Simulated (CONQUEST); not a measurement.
## A series of single points on ZrS

System: ZrS (Fm-3m, 4 atoms in the cell).
Method: Kohn-Sham DFT of a periodic cell, PBE, PseudoDojo NC PBE, no spin polarisation (CONQUEST 1.3).

The 7 runs differ only in the geometry, by an even scaling of the cell at fixed fractional positions. The structure derives from an entry of the Crystallography Open Database.

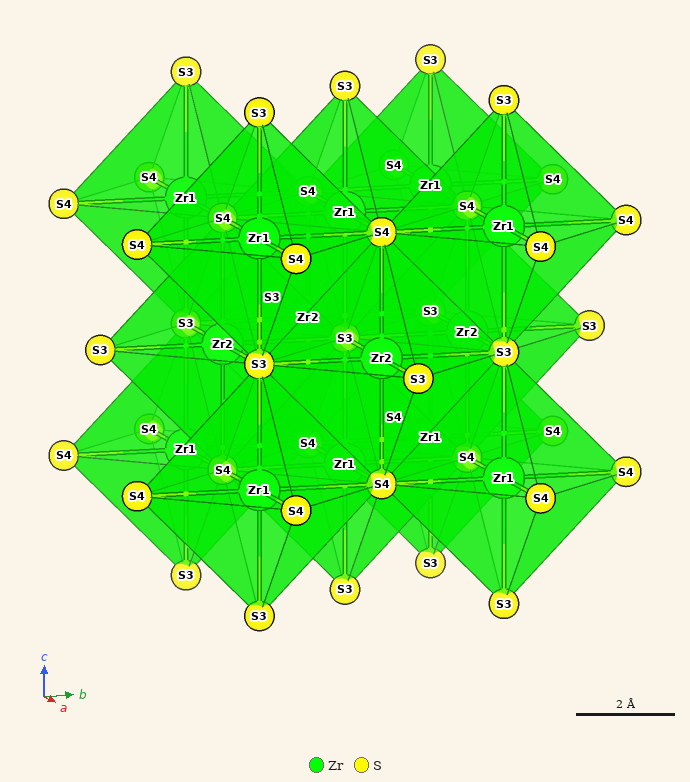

Figure 1. The structure of run 4 (polyhedral view of the cell 2 times as large as that of the calculation, set on its symmetry axes, seen slightly off an axis; polyhedra are completed across the faces of the cell; atoms are numbered from 1 in the order of the input).

## Input of run 4
```
IO.Title ZrS
IO.Coordinates coords.dat
IO.FractionalAtomicCoords T
IO.Iprint 2
IO.Iprint_init 1
General.NumberOfSpecies 2
General.PseudopotentialType hamann
AtomMove.TypeOfRun static
AtomMove.FullStress T
Grid.PointsAlongX 36
Grid.PointsAlongY 36
Grid.PointsAlongZ 60
DM.SolutionMethod diagon
Diag.MPMesh T
Diag.GammaCentred T
Diag.MPMeshX 7
Diag.MPMeshY 7
Diag.MPMeshZ 5
Diag.kT 0.00183747
minE.SCTolerance 1e-6
SC.MaxIters 100
IO.AtomChargeOutput T
%block ChemicalSpeciesLabel
1 91.220 Zr
2 32.070 S
%endblock
```

Command:
```bash
Conquest
```

Lattice vectors (Å) and fractional positions of run 4:
```
   3.712311    0.000000    0.000000
   0.000000    3.712311    0.000000
   0.000000    0.000000    5.250000
Zr  0.000000  0.000000  0.000000
Zr  0.500000  0.500000  0.500000
S   0.000000  0.000000  0.500000
S   0.500000  0.500000  0.000000
```

Run 3 has the same physical settings and fractional positions; its lattice vectors (Å) are:
```
   3.687395    0.000000    0.000000
   0.000000    3.687395    0.000000
   0.000000    0.000000    5.214764
```

## Results, with one run withheld

```tsv
run	volume per atom (Å³)	free energy per atom, from the lowest run given (meV)	pressure (GPa)
1	17.003	25.20	8.78
2	17.364	9.53	5.15
3	17.726	?	?
4	18.088	0.00	−0.46
5	18.450	3.45	−2.89
6	18.811	13.28	−5.63
7	19.173	28.27	−7.39
```

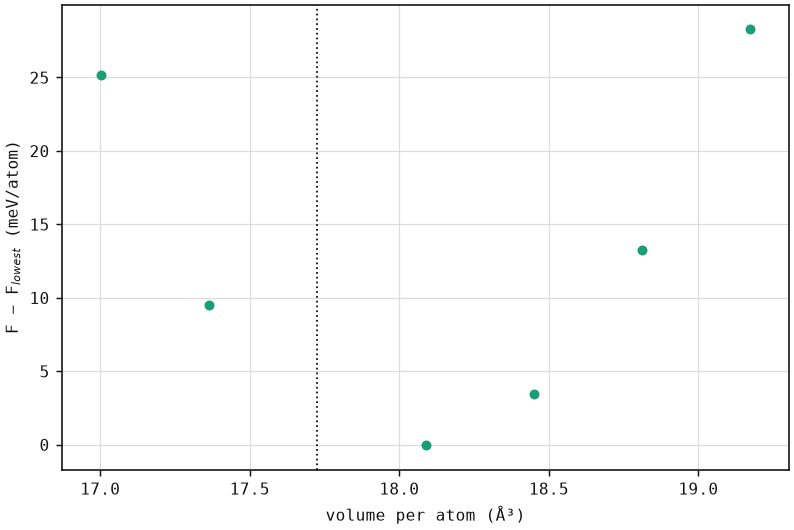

Figure 2. Free energy per atom of the runs given; the dotted line marks run 3.

Fit the runs given and predict run 3.

A cubic polynomial in V^(−2/3) (the Birch–Murnaghan form), fitted to the 6 runs given, misses them by at most 0.43 meV per atom. With x = V^(−2/3) − 0.14495 Å⁻², it reads F = −0.29278 − 908.99 x + 8.0716e+05 x² − 3.1145e+06 x³ (meV per atom). At run 3 it gives 1.44 meV per atom, and the run itself gives 1.78. The slope of the fit gives a pressure −dF/dV of 2.22 GPa there, and the run prints 2.04 GPa. The two needn't agree exactly: the fit is approximate, and the printed stress carries an error of its own. The fit has its minimum at 18.015 Å³ per atom, where V d²F/dV² gives 134 GPa: the bulk modulus at this level, since symmetry fixes the shape and the positions.

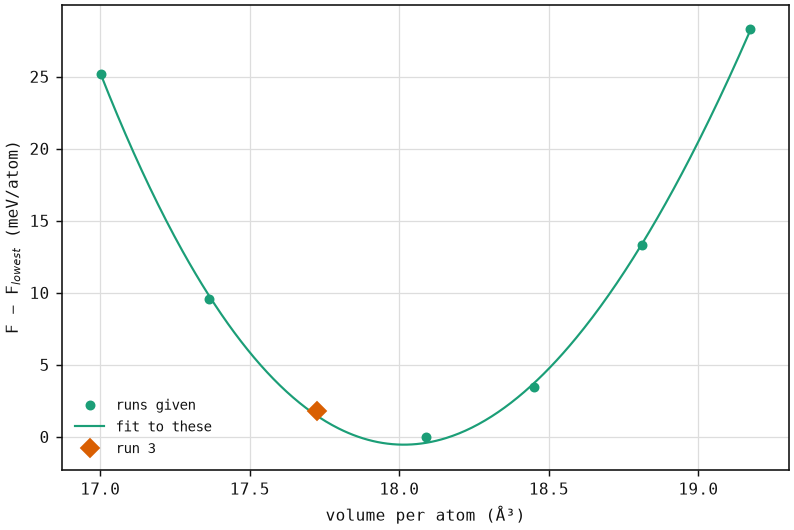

Figure 3. The fit and the withheld run.

## Some lines of the output (run 3)
```
[...]
          DFT Total Energy                 :      -123.462715355218336 Ha
          Free Energy (E-TS)               :      -123.482531894782070 Ha
          DFT Total Energy                 :      -123.478137501500939 Ha
          Free Energy (E-TS)               :      -123.481249191631022 Ha
          DFT Total Energy                 :      -123.480544320293077 Ha
          Free Energy (E-TS)               :      -123.481274092875864 Ha
          DFT Total Energy                 :      -123.480558839386049 Ha
          Free Energy (E-TS)               :      -123.481272170857281 Ha
          DFT Total Energy                 :      -123.480564563394140 Ha
          Free Energy (E-TS)               :      -123.481272135335018 Ha
          DFT Total Energy                 :      -123.480564186735933 Ha
      | Free Energy as E-TS      =      -123.481272135335018 Ha
      |* DFT total energy        =      -123.480564186735933 Ha
    force: Average pressure:      2.04132582 GPa
```

Notes: With a small basis of atomic orbitals these values can differ much from converged plane-wave results.

Timing: 7 timed runs behind this (PBE equation of state) took 58 to 64 s of wall time each (median 61 s), on one thread of Intel Xeon Platinum 8488C (Sapphire Rapids). The hosts were shared with other jobs, which can slow a run.
